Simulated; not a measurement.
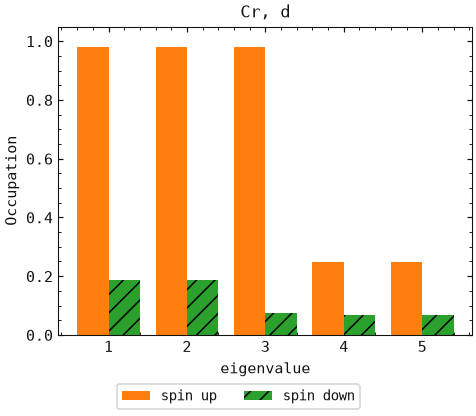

Eigenvalues of the local occupation matrix of the d shell (Löwdin-orthogonalised atomic projectors).

Structure: CrF₃, space group R-3c, 8 atoms in the cell, a database entry, rescaled.

DFT with PBE, PAW plane waves, Ueff = 5.99 eV on Cr d, spin-polarised, 5×5×5 k mesh, 420 eV cutoff, cold smearing of 0.02 eV.

What configuration do these occupations show?

Counting eigenvalues over 0.6 as filled, Cr has 3 filled d states (d³), 3 up and 0 down; the eigenvalues sum to 4.0. The small eigenvalues come from mixing with neighbours' orbitals.

The atoms aren't at rest in this cell (largest force 0.6 eV/Å), so the relaxed material can differ. The cell is at 22 GPa in this functional.

Run time: the run behind this (8 atoms in its input) took 2.3 min on one thread (processor not recorded). The program was a development build.
